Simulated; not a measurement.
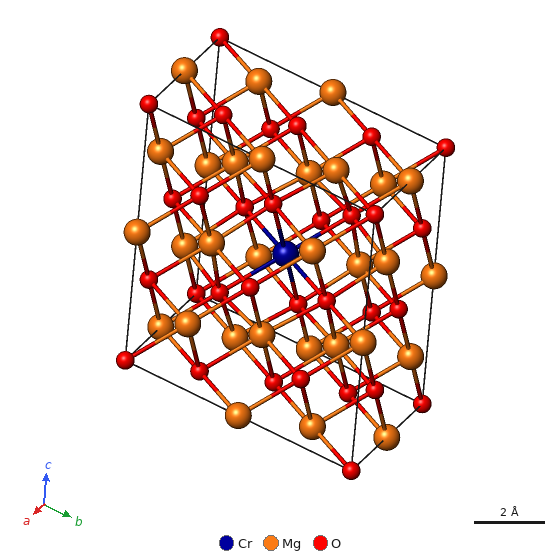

View slightly off an axis, drawn as a ball-and-stick model. The wireframe shows the supercell. The host is MgO, in a cell of 32 sites, and the cell carries a charge of -1.

Where does the cell differ from the host, and how?

Answer. Chromium on a magnesium site (a substitutional impurity). It is bonded to six O in an octahedral arrangement at about 2.2 Å.

All computed values are from the program, DFT PBE, scalar-relativistic, plane waves, PAW. Settings: a basis cut at 420 eV, a 2×2×2 k-point grid, Gaussian smearing of 0.01 eV, collinear spins.

Does a spin moment come with the defect?

Answer. Yes, a net moment of 5.0 μB per cell in this solution.

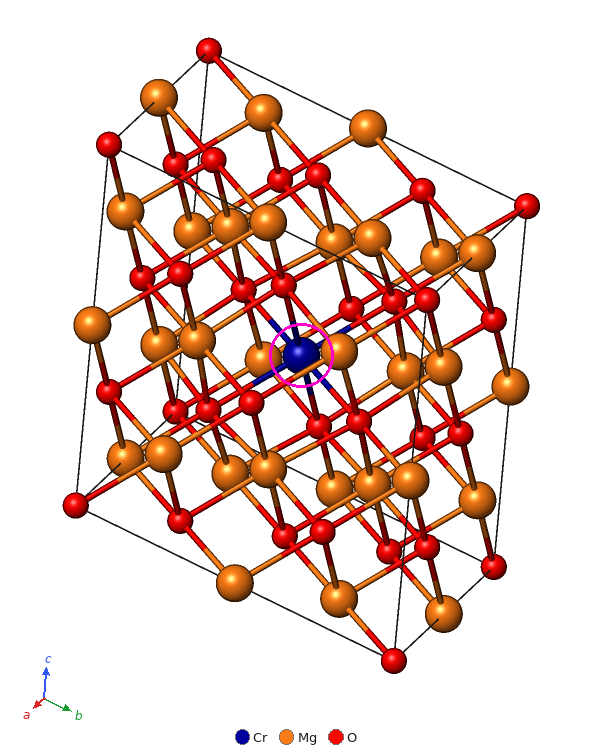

The same cell with a ring at the defect's site.

The atoms were relaxed in the host's cell with DFT PBE, scalar-relativistic, plane waves, PAW.

Time and hardware: the PBE relaxation behind this (32 atoms in its input) took 1.9 min of wall time on 4 threads of Arm Neoverse V1, with a peak memory of 1.3 GiB. The machine was shared, and the program was a development build.
